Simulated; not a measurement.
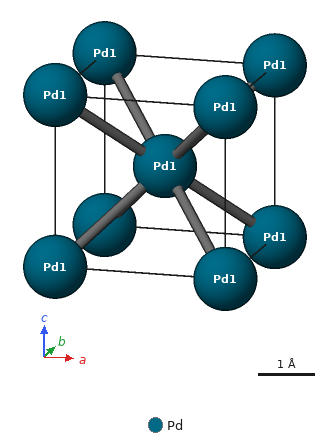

**Figure 1.** The structure as given in the input (ball-and-stick view of the cell 2 times as large as that of the calculation, set on its symmetry axes, seen slightly off an axis; atoms are numbered from 1 in the order of the input).

# From Pd to Ag

System: Pd (1 atom in the cell).
Method of run A: DFT PBE, scalar-relativistic, plane waves, PAW, no spin polarisation.
System of run B: Ag (1 atom in the cell).

On run A: The structure was made by swapping elements on the sites of another compound; it need not be a known phase. On run B: The structure derives from a Materials Project entry. Text and figures count atoms from 1; the logs count them from 0 in places.

**Input, run A**
```yaml
crystal:
  lattice:
    - [-1.6047988707, 1.6047988707, 1.6047988707]
    - [1.6047988707, -1.6047988707, 1.6047988707]
    - [1.6047988707, 1.6047988707, -1.6047988707]
  atoms:
    - { symbol: Pd, position: [0.0, 0.0, 0.0] }
basis:
  ecutwfc: 420
kpoints:
  mp_grid: { grid: [8, 8, 8] }
hamiltonian:
  xc: pbe
scf:
  occupations: { method: gaussian, width: 0.1 }
output:
  forces: true
  stress: true
  eigenvalues: true
```

Launched with:
```bash
dft run input.yaml --threads 1 --pin off --max-ram 2560MiB --backend cpu --events-out ev --progress --plain --runs-dir out
```

Hardware: 1 thread of Intel Xeon (Granite Rapids), 12 GiB of memory available, shared host.

**Output, shortened to warnings, some set-up lines, iterations and results (run A)**
```
Basis set: ecut = 420 eV, 321 PW (Γ), exchange–correlation on 40×40×40 points (8 copies of the dense FFT grid, shifted against one another)
Symmetry: 48 space group operations
k-points: 29 of 512
Initial density: superposition of atomic densities (neutral atoms: chi_scale 0, normalization atom), corrected by the library's trained network
[...]
SCF iter   1: F=—  HF=-6972.754666 eV  |F-HF|=—  |Δ(HF+E_count)|=         —  Δρ=2.53e-3  dr2=7.27e-4  ethr=1.77e-3  ⟨swp⟩=5.0  Hψ=2152  notcnv=0
SCF iter   2: F=—  HF=-6972.754696 eV  |F-HF|=—  |Δ(HF+E_count)|=   3.06e-5  Δρ=1.42e-3  dr2=1.75e-4  ethr=4.04e-6  ⟨swp⟩=2.7  Hψ=815  notcnv=0
SCF iter   3: F=—  HF=-6972.754716 eV  |F-HF|=—  |Δ(HF+E_count)|=   1.99e-5  Δρ=6.44e-4  dr2=1.79e-5  ethr=9.74e-7  ⟨swp⟩=2.1  Hψ=518  notcnv=0
SCF iter   4: F=—  HF=-6972.754773 eV  |F-HF|=—  |Δ(HF+E_count)|=   5.69e-5  Δρ=1.09e-4  dr2=4.91e-7  ethr=9.97e-8  ⟨swp⟩=2.0  Hψ=487  notcnv=0
SCF iter   5: F=-6972.754775 eV  HF=-6972.754775 eV  |F-HF|=4.81e-9  |Δ(HF+E_count)|=   1.45e-6  Δρ=8.01e-6  dr2=2.68e-9  ethr=2.73e-9  ⟨swp⟩=2.3  Hψ=583  notcnv=0
SCF iter   6: F=-6972.754775 eV  HF=-6972.754775 eV  |F-HF|=1.00e-11  |Δ(HF+E_count)|=   5.31e-9  Δρ=5.39e-7  dr2=3.70e-11  ethr=1.49e-11  ⟨swp⟩=1.6  Hψ=1157  notcnv=0
SCF 1 converged in 6 iterations: F = -6972.754775 eV  dr2 = 3.70e-11
SCF converged after 6 iterations
Free energy (F): -6972.754775 eV
Harris-Foulkes:  -6972.754775 eV  (|F-HF|=1.00e-11)
Internal energy: -6972.744405 eV  (E = F + TS)
E sigma→0 (E₀):  -6972.749590 eV
Entropy (-TS):   -0.010369 eV (-10.369 meV/atom)
Fermi energy:    16.919367 eV
--- Per-component energies (eV) ---
  E_band       = -180.616065
  E_kinetic    = 511.955809
  E_local      = -1908.137528  (includes V_loc(G=0)·N_el)
  E_nonlocal   = 217.594823
  E_hartree    = 768.925996
  E_xc         = -167.718860
  E_vxc        = -210.304303  (∫ρ·V_xc dr)
  E_paw        = -3750.362126  (= ΣΔE_a)
  E_vpaw       = -329.576765  (= ΣTr[D̂ρ^β])
  E_aug_tail   = 0.000209  (compensation charges beyond the density's cutoff)
  E_ewald      = -2645.002728
  E_smearing   = -0.010369  (= −TS)
  E_closure    = -0.000000  (closes the sum)
  Σ components = -6972.754775   (vs F -6972.754775, Δ=0.00e0)
--- Forces (eV/Å), atoms counted from 1 ---
  atom   1  Pd    -0.00000000    -0.00000000     0.00000000
  max |Σ_I F_I| component: 3.39e-32 eV/Å
--- Stress (GPa, compression-positive) ---
       -9.041780      -0.000000      -0.000000
        0.000000      -9.041780       0.000000
        0.000000       0.000000      -9.041780
  P = ⅓ Tr σ = -9.0418 GPa (-90.418 kbar)
```

The input of run B differs as follows (lines with − go, lines with + come):
```diff
-    - [-1.6047988707, 1.6047988707, 1.6047988707]
-    - [1.6047988707, -1.6047988707, 1.6047988707]
-    - [1.6047988707, 1.6047988707, -1.6047988707]
+    - [-1.655654, 1.655654, 1.655654]
+    - [1.655654, -1.655654, 1.655654]
+    - [1.655654, 1.655654, -1.655654]
-    - { symbol: Pd, position: [0.0, 0.0, 0.0] }
+    - { symbol: Ag, position: [0.0, 0.0, 0.0] }
```

Predict how the results change.

The total energies belong to different systems, so their difference says nothing on which is more stable or more accurate. The pressure goes from −9.04 to −0.77 GPa. The volume per atom goes from 16.53 to 18.15 Å³. The number of SCF iterations is the same. The plane waves at Γ go from 321 to 369.

**Output, shortened to warnings, some set-up lines, iterations and results (run B)**
```
Basis set: ecut = 420 eV, 369 PW (Γ), exchange–correlation on 40×40×40 points (8 copies of the dense FFT grid, shifted against one another)
Symmetry: 48 space group operations
k-points: 29 of 512
Initial density: superposition of atomic densities (neutral atoms: chi_scale 0, normalization atom), corrected by the library's trained network
[...]
SCF iter   1: F=—  HF=-7590.474694 eV  |F-HF|=—  |Δ(HF+E_count)|=         —  Δρ=1.06e-3  dr2=8.92e-5  ethr=1.77e-3  ⟨swp⟩=4.6  Hψ=1970  notcnv=0
SCF iter   2: F=—  HF=-7590.474864 eV  |F-HF|=—  |Δ(HF+E_count)|=   1.70e-4  Δρ=5.63e-4  dr2=2.49e-5  ethr=4.70e-7  ⟨swp⟩=2.8  Hψ=885  notcnv=0
SCF iter   3: F=—  HF=-7590.474896 eV  |F-HF|=—  |Δ(HF+E_count)|=   3.28e-5  Δρ=1.32e-4  dr2=1.48e-6  ethr=1.31e-7  ⟨swp⟩=2.0  Hψ=555  notcnv=0
SCF iter   4: F=—  HF=-7590.474898 eV  |F-HF|=—  |Δ(HF+E_count)|=   1.57e-6  Δρ=5.25e-5  dr2=4.55e-7  ethr=7.77e-9  ⟨swp⟩=2.3  Hψ=616  notcnv=0
SCF iter   5: F=-7590.474898 eV  HF=-7590.474898 eV  |F-HF|=7.07e-9  |Δ(HF+E_count)|=   4.02e-8  Δρ=1.02e-5  dr2=1.02e-8  ethr=2.40e-9  ⟨swp⟩=2.0  Hψ=552  notcnv=0
SCF iter   6: F=-7590.474898 eV  HF=-7590.474898 eV  |F-HF|=1.07e-9  |Δ(HF+E_count)|=   8.13e-9  Δρ=3.23e-6  dr2=1.78e-9  ethr=5.37e-11  ⟨swp⟩=2.9  Hψ=1388  notcnv=0
SCF 1 converged in 6 iterations: F = -7590.474898 eV  dr2 = 1.78e-9
SCF converged after 6 iterations
Free energy (F): -7590.474898 eV
Harris-Foulkes:  -7590.474898 eV  (|F-HF|=1.07e-9)
Internal energy: -7590.467646 eV  (E = F + TS)
E sigma→0 (E₀):  -7590.471272 eV
Entropy (-TS):   -0.007252 eV (-7.252 meV/atom)
Fermi energy:    16.152140 eV
--- Per-component energies (eV) ---
  E_band       = -256.972515
  E_kinetic    = 526.829544
  E_local      = -2290.663680  (includes V_loc(G=0)·N_el)
  E_nonlocal   = 80.147516
  E_hartree    = 1036.415130
  E_xc         = -184.573418
  E_vxc        = -234.490026  (∫ρ·V_xc dr)
  E_paw        = -3902.089408  (= ΣΔE_a)
  E_vpaw       = -411.629052  (= ΣTr[D̂ρ^β])
  E_aug_tail   = 0.000313  (compensation charges beyond the density's cutoff)
  E_ewald      = -2856.533643
  E_smearing   = -0.007252  (= −TS)
  E_closure    = 0.000000  (closes the sum)
  Σ components = -7590.474898   (vs F -7590.474898, Δ=0.00e0)
--- Forces (eV/Å), atoms counted from 1 ---
  atom   1  Ag     0.00000000     0.00000000     0.00000000
  max |Σ_I F_I| component: 2.01e-31 eV/Å
--- Stress (GPa, compression-positive) ---
       -0.772058       0.000000      -0.000000
        0.000000      -0.772058      -0.000000
        0.000000       0.000000      -0.772058
  P = ⅓ Tr σ = -0.7721 GPa (-7.721 kbar)
```

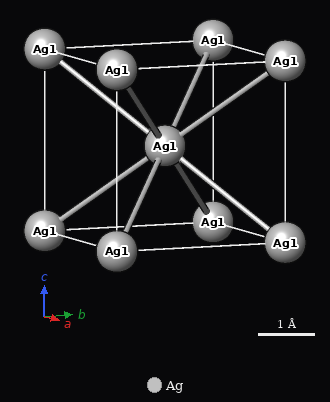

**Figure 2.** The input structure of run B (ball-and-stick view of the cell 2 times as large as that of the calculation, set on its symmetry axes, seen slightly off an axis; atoms are numbered from 1 in the order of the input).

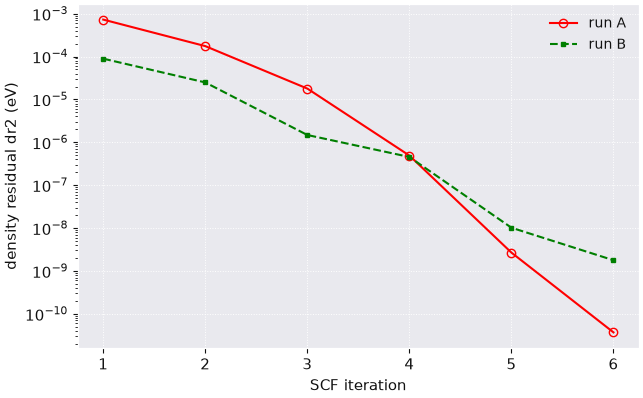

**Figure 3.** Convergence of the two runs: density residual dr2 against the SCF iteration. Run A takes 6 iterations in all, and run B takes 6.

**The two runs side by side**

```tsv
quantity	run A	run B
outcome	converged	converged
free energy per atom (eV)	−6972.7548	−7590.4749
energy per atom, smearing taken to zero (eV)	−6972.7496	−7590.4713
gap on the mesh (eV)	0.00	0.00
pressure (GPa)	−9.04	−0.77
volume per atom (Å³)	16.53	18.15
largest force (eV/Å)	0.000	0.000
SCF iterations	6	6
irreducible k-points	29	29
plane waves at Γ	321	369
```

For run A: The cell is under a tension of 9.0 GPa at this level, so it is not at its volume of zero pressure.
